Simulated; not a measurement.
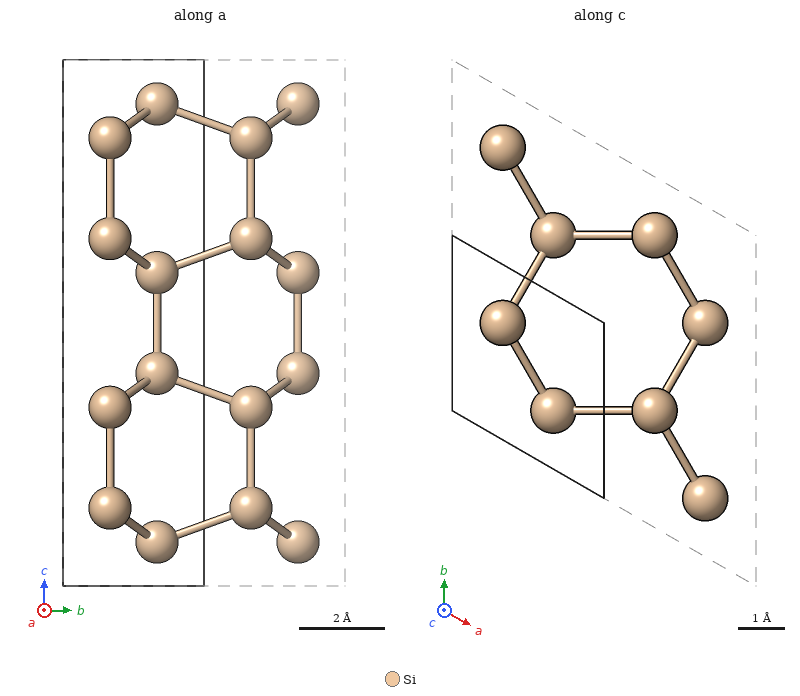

An orthographic ball-and-stick view of the structure, along the a axis and along the c axis. The structure is repeated 2×2×1 times; solid lines mark one conventional unit cell.

Si, space group P-6m2 (No. 187), a = 3.83 Å, b = 3.83 Å, c = 12.38 Å, α = 90.00°, β = 90.00°, γ = 120.00°.

Method used: DFT r2SCAN, scalar-relativistic, plane waves, PAW. It ran with a kinetic-energy cutoff of 500 eV, k-points about 0.25 Å⁻¹ apart, Gaussian smearing of 0.05 eV, no spin polarisation.

What is the band gap, if any?

Answer. A semiconductor at this level, with a gap of 0.33 eV on the k-mesh (the true edges may lie between mesh points, so the gap can be somewhat smaller).

Under what pressure is the structure?

Answer. The computed pressure is 3.7 GPa (compressed: it would expand). The stress isn't hydrostatic: its largest component is 11.1 GPa in size.

Source of the structure: a structure listed in the Materials Project. The cell was then strained or its atoms displaced on purpose. It was run through an electronic-structure code as a DFT input.

At this level of theory the run's own cell isn't at rest (force components up to 4.5 eV/Å), so its distances can differ from those at equilibrium, the more so the softer the solid.

Cost: the r2SCAN single point behind this (8 atoms in its input) took 2.2 s of wall time on 2 threads of AMD EPYC 9R45 (Zen 5), with a peak memory of 0.74 GiB. Launch command: `dft run input.yaml --threads 2 --pin off --max-ram 5120MiB --backend cpu --events-out ev --progress --plain --runs-dir out`. The host was shared, and the program was a development build.
